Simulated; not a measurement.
## A series of single points on Ti$_{3}$Al

System: Ti$_{3}$Al (P2₁/m, 8 atoms in the cell).
Method: DFT PBE, scalar-relativistic, plane waves, PAW, no spin polarisation.

The 6 runs differ only in the geometry, by a shift of atoms along one path in a fixed cell. The shift s is measured from run 4: Ti6 moves along the Cartesian direction (−0.05, 1.00, 0.00), and Ti1, Ti2, Ti3, Ti4, Ti5, Al7 and Al8 with it in fixed proportion. The structure derives from an entry of the Crystallography Open Database.

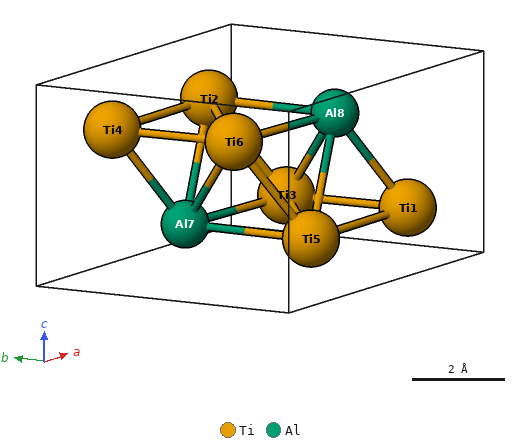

Figure 1. The structure of run 4 (ball-and-stick view of the cell of the calculation, seen at an oblique angle; atoms are numbered from 1 in the order of the input). An atom can appear more than once, as a periodic image.

**Input of run 4**
```yaml
crystal:
  lattice:
    - [5.755338447, 0.0, 0.0]
    - [-2.8776692235, 4.9842693025, 0.0]
    - [0.0, 0.0, 4.6541380974]
  atoms:
    - { symbol: Ti, position: [0.8319095549, 0.1710317803, 0.25] }
    - { symbol: Ti, position: [0.6749932503, 0.836727375, 0.75] }
    - { symbol: Ti, position: [0.8234000278, 0.6453972205, 0.25] }
    - { symbol: Ti, position: [0.1680904451, 0.8289682197, 0.75] }
    - { symbol: Ti, position: [0.3250067497, 0.163272625, 0.25] }
    - { symbol: Ti, position: [0.1765999722, 0.3546027795, 0.75] }
    - { symbol: Al, position: [0.3383501669, 0.6718401723, 0.25] }
    - { symbol: Al, position: [0.6616498331, 0.3281598277, 0.75] }
basis:
  ecutwfc: 420
kpoints:
  mp_grid: { grid: [12, 12, 8] }
hamiltonian:
  xc: pbe
scf:
  occupations: { method: gaussian, width: 0.15 }
output:
  forces: true
  stress: true
  eigenvalues: true
```

Command:
```bash
dft run input.yaml --threads 2 --pin off --max-ram 5120MiB --backend cpu --events-out ev --progress --plain --runs-dir out
```

Run 3 differs from it as follows:
```diff
-    - { symbol: Ti, position: [0.8319095549, 0.1710317803, 0.25] }
-    - { symbol: Ti, position: [0.6749932503, 0.836727375, 0.75] }
-    - { symbol: Ti, position: [0.8234000278, 0.6453972205, 0.25] }
-    - { symbol: Ti, position: [0.1680904451, 0.8289682197, 0.75] }
-    - { symbol: Ti, position: [0.3250067497, 0.163272625, 0.25] }
-    - { symbol: Ti, position: [0.1765999722, 0.3546027795, 0.75] }
-    - { symbol: Al, position: [0.3383501669, 0.6718401723, 0.25] }
-    - { symbol: Al, position: [0.6616498331, 0.3281598277, 0.75] }
+    - { symbol: Ti, position: [0.8268150128, 0.1673023167, 0.25] }
+    - { symbol: Ti, position: [0.6312817449, 0.8171793727, 0.75] }
+    - { symbol: Ti, position: [0.8438340672, 0.6904738044, 0.25] }
+    - { symbol: Ti, position: [0.1731849872, 0.8326976833, 0.75] }
+    - { symbol: Ti, position: [0.3687182551, 0.1828206273, 0.25] }
+    - { symbol: Ti, position: [0.1561659328, 0.3095261956, 0.75] }
+    - { symbol: Al, position: [0.3232996661, 0.6563196554, 0.25] }
+    - { symbol: Al, position: [0.6767003339, 0.3436803446, 0.75] }
```

**Results, with one run withheld**

```csv
run,shift s of Ti6 (Å),"free energy per atom, from the lowest run given (meV)",pressure (GPa),force along the path (eV/Å)
1,−0.3750,82.19,0.55,4.695
2,−0.3000,43.75,0.33,3.511
3,−0.2250,?,?,?
4,0.0000,0.00,0.08,−1.160
5,0.0750,16.37,0.17,−2.338
6,0.1500,43.97,0.32,−3.557
```

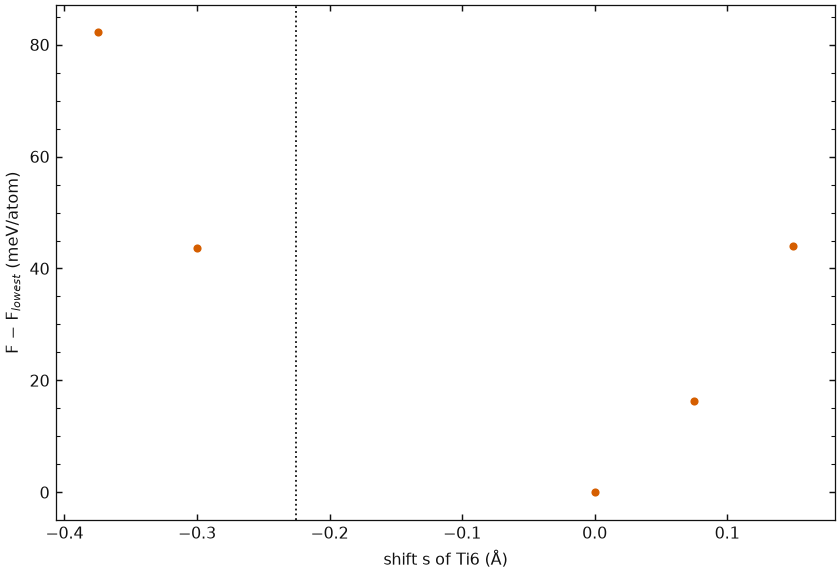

Figure 2. Free energy per atom of the runs given; the dotted line marks run 3.

Estimate the energy of run 3 from the others.

A cubic polynomial in the coordinate, fitted to the 5 runs given, misses them by at most 0.08 meV per atom. With x = s + 0.0900, it reads F = −5.3623 − 28.949 x + 976.41 x² + 0.78728 x³ (meV per atom). At run 3 it gives 16.34 meV per atom, and the run itself gives 16.36. The slope of the fit gives a force −dF/ds of 2.340 eV/Å along the path (summed over the atoms that move), and the printed forces give 2.332 eV/Å. The fit has its minimum at s = −0.0752 Å.

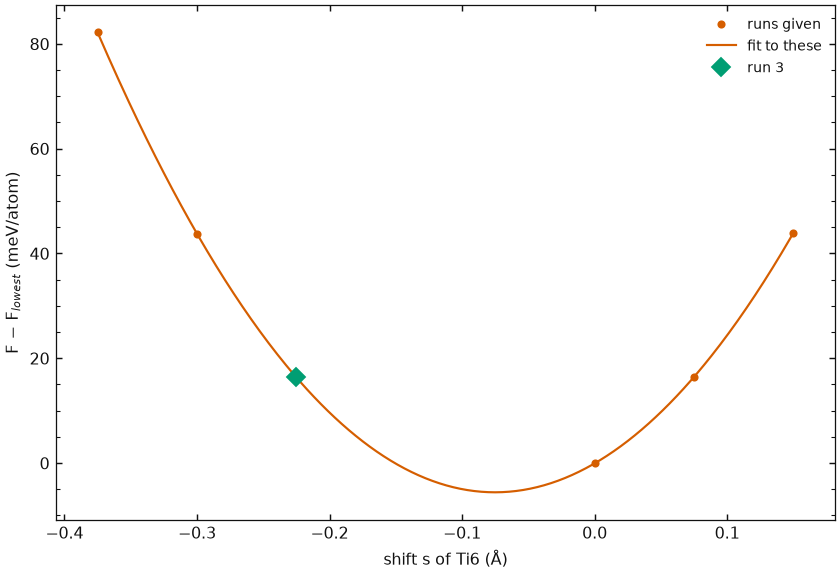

Figure 3. The fit and the withheld run.

**Output, shortened to warnings, some set-up lines, iterations and results (run 3)**
```
Basis set: ecut = 420 eV, 2667 PW (Γ), exchange–correlation on 80×80×64 points (8 copies of the dense FFT grid, shifted against one another)
Symmetry: 4 space group operations
k-points: 370 of 1152
Initial density: superposition of atomic densities (neutral atoms: chi_scale 0, normalization atom), corrected by the library's trained network
[...]
SCF iter   1: F=—  HF=-16075.102678 eV  |F-HF|=—  |Δ(HF+E_count)|=         —  Δρ=4.44e-3  dr2=1.38e-2  ethr=1.77e-3  ⟨swp⟩=6.3  Hψ=69922  notcnv=0
SCF iter   2: F=—  HF=-16075.102760 eV  |F-HF|=—  |Δ(HF+E_count)|=   8.20e-5  Δρ=2.70e-3  dr2=5.88e-3  ethr=1.77e-5  ⟨swp⟩=1.9  Hψ=22602  notcnv=0
SCF iter   3: F=—  HF=-16075.102762 eV  |F-HF|=—  |Δ(HF+E_count)|=   1.96e-6  Δρ=6.96e-4  dr2=6.97e-4  ethr=7.54e-6  ⟨swp⟩=3.0  Hψ=32918  notcnv=0
SCF iter   4: F=—  HF=-16075.102642 eV  |F-HF|=—  |Δ(HF+E_count)|=   1.20e-4  Δρ=1.99e-4  dr2=6.05e-5  ethr=8.94e-7  ⟨swp⟩=2.2  Hψ=24355  notcnv=0
SCF iter   5: F=—  HF=-16075.102677 eV  |F-HF|=—  |Δ(HF+E_count)|=   3.52e-5  Δρ=4.74e-5  dr2=3.67e-6  ethr=7.75e-8  ⟨swp⟩=2.0  Hψ=21417  notcnv=0
SCF iter   6: F=—  HF=-16075.102677 eV  |F-HF|=—  |Δ(HF+E_count)|=   6.45e-7  Δρ=1.28e-5  dr2=1.90e-7  ethr=4.71e-9  ⟨swp⟩=2.0  Hψ=22893  notcnv=0
SCF iter   7: F=-16075.102677 eV  HF=-16075.102677 eV  |F-HF|=1.09e-8  |Δ(HF+E_count)|=   4.22e-8  Δρ=3.27e-6  dr2=1.66e-8  ethr=1.28e-10  ⟨swp⟩=8.7  Hψ=62986  notcnv=0
SCF 1 converged in 7 iterations: F = -16075.102677 eV  dr2 = 1.66e-8
SCF converged after 7 iterations
Free energy (F): -16075.102677 eV
Harris-Foulkes:  -16075.102677 eV  (|F-HF|=1.09e-8)
Internal energy: -16075.028916 eV  (E = F + TS)
E sigma→0 (E₀):  -16075.065796 eV
Entropy (-TS):   -0.073760 eV (-9.220 meV/atom)
Fermi energy:    12.137605 eV
--- Per-component energies (eV) ---
  E_band       = -972.629772
  E_kinetic    = 1683.541660
  E_local      = -5630.477786  (includes V_loc(G=0)·N_el)
  E_nonlocal   = 71.231035
  E_hartree    = 2364.688432
  E_xc         = -665.748632
  E_vxc        = -791.503224  (∫ρ·V_xc dr)
  E_paw        = -7221.912137  (= ΣΔE_a)
  E_vpaw       = -1034.796303  (= ΣTr[D̂ρ^β])
  E_aug_tail   = 0.000720  (compensation charges beyond the density's cutoff)
  E_ewald      = -6676.352208
  E_smearing   = -0.073760  (= −TS)
  E_closure    = -0.000000  (closes the sum)
  Σ components = -16075.102677   (vs F -16075.102677, Δ=0.00e0)
--- Forces (eV/Å), atoms counted from 1 ---
  atom   1  Ti     0.13678165    -0.00617869    -0.00000000
  atom   2  Ti     0.58897655     0.28986829     0.00000000
  atom   3  Ti     0.02542316    -0.46690380    -0.00000000
  atom   4  Ti    -0.13678165     0.00617869     0.00000000
  atom   5  Ti    -0.58897655    -0.28986829    -0.00000000
  atom   6  Ti    -0.02542316     0.46690380     0.00000000
  atom   7  Al     0.07722179     0.10593875     0.00000000
  atom   8  Al    -0.07722179    -0.10593875    -0.00000000
  max |Σ_I F_I| component: 2.78e-17 eV/Å
--- Stress (GPa, compression-positive) ---
        2.832648       1.138012       0.000000
        1.138012      -2.651043      -0.000000
        0.000000      -0.000000       0.340211
  P = ⅓ Tr σ = 0.1739 GPa (1.739 kbar)
```

Run times: 6 timed runs behind this (PBE single point; inputs of 8 atoms) needed 88 s to 1.9 min of wall time each (median 94 s), on 2 threads of Intel Xeon at 2.7 GHz. The hosts were shared, and the program was a development build.
